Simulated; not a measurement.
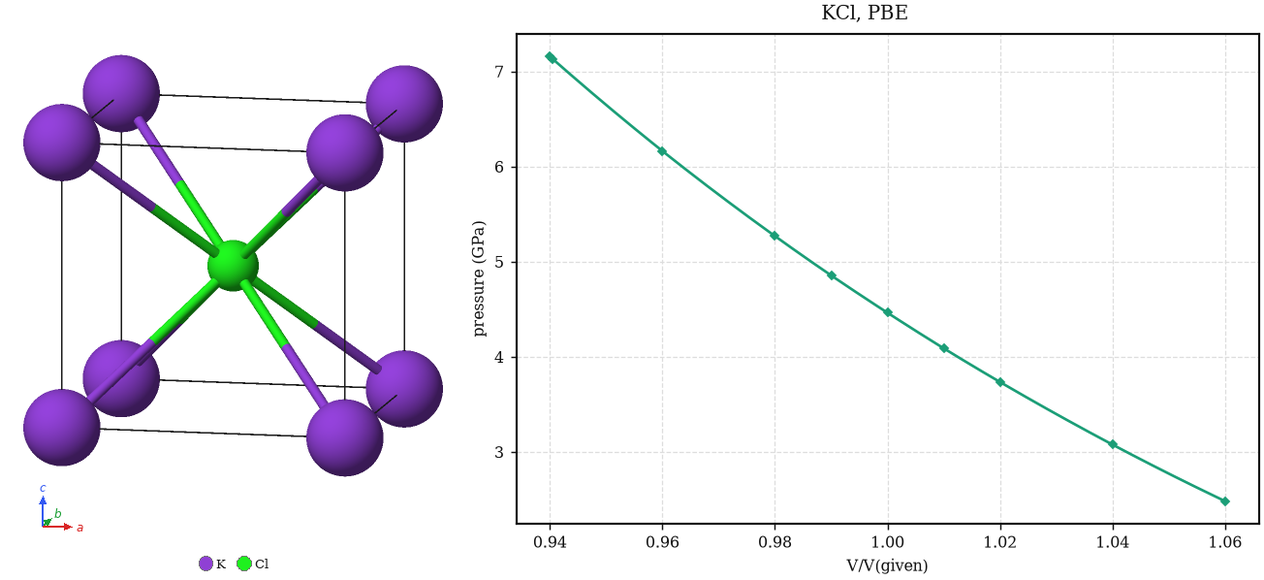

Calculation: periodic Kohn-Sham DFT of a crystal at fixed atoms, scaled to the stated factor times the given cell; pressure positive in compression. Level: PBE.

- method: frozen-core PAW
- relativity: scalar
- k mesh: 7×7×7
- occupations: Fermi–Dirac
- smearing width: 0.02 eV
- wave cutoff: 420 eV
- PAW set: soft_2

Cell as given: a = 3.634 Å, b = 3.634 Å, c = 3.634 Å, α = 90.00°, β = 90.00°, γ = 90.00°; 2 atoms.

Caption: Pressure against V/V(given) for KCl, space group Pm-3m (No. 221). The conventional cell is drawn beside the plot.

V(given) is 24.00 Å³/atom.

The pressure falls from 7.156 GPa at V/V(given) 0.9400 to 2.483 GPa at 1.0600.

Note: the volumes run don't bracket the minimum of the energy, so any equilibrium value is extrapolated.

Cost: 10 timed runs behind this (inputs of 2 atoms) needed 1.6 to 7.6 s of wall time each (median 1.9 s), on one thread of Arm Neoverse V2. The hosts were shared with other jobs. The program was a development build.
